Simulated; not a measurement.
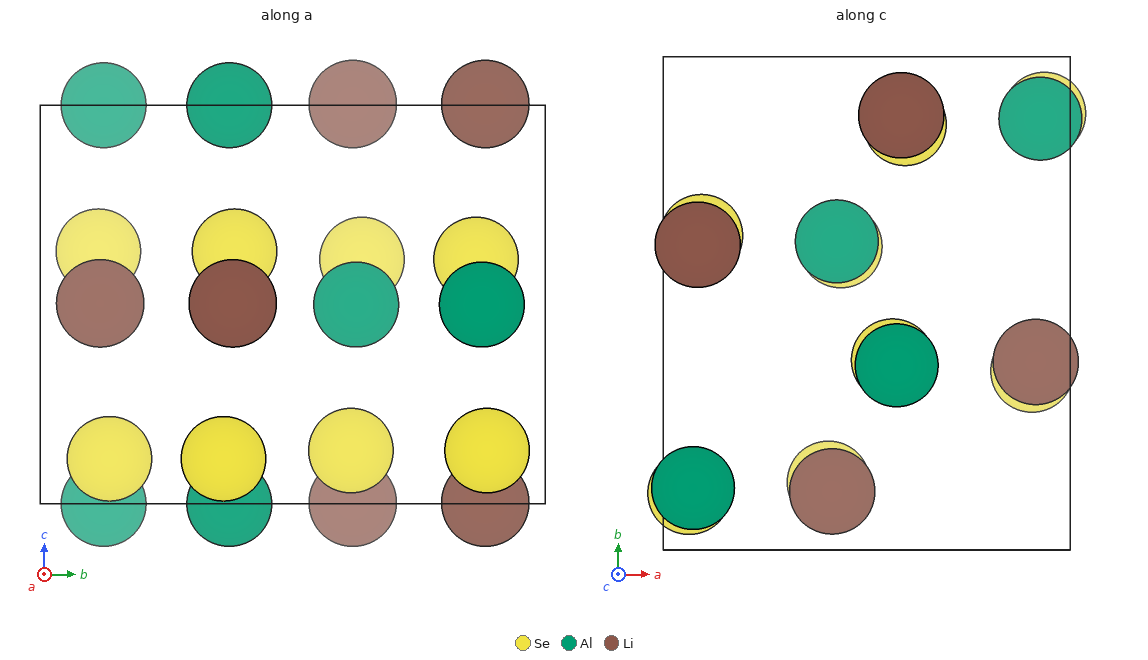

We look at a spheres-only model of the crystal along the a axis and along the c axis. The parallelepiped is the conventional unit cell.

LiAlSe₂, space group Pna2_1 (No. 33), a = 6.88 Å, b = 8.34 Å, c = 6.58 Å, α = 90.00°, β = 90.00°, γ = 90.00°.

Setup: DFT, PAW plane waves, r2SCAN; a cutoff energy of 500 eV, the zone sampled with 4×3×4 points, Fermi-Dirac smearing of 0.1 eV, no spin polarisation.

### Predict the gap.

An insulator at this level, with a gap of 3.73 eV on the k-mesh (the true edges may lie between mesh points, so the gap can be somewhat smaller).

### Which way would the volume go on relaxing?

The computed pressure is -0.7 GPa (stretched: it would shrink).

Provenance: a measured structure from the Crystallography Open Database, scaled to 102.7 % of the listed volume; not relaxed. It was run through an electronic-structure code as a DFT input.

Time and hardware: the run behind this (16 atoms in its input) took 4.8 min (wall time) on one thread (processor not recorded). The program was a development build.
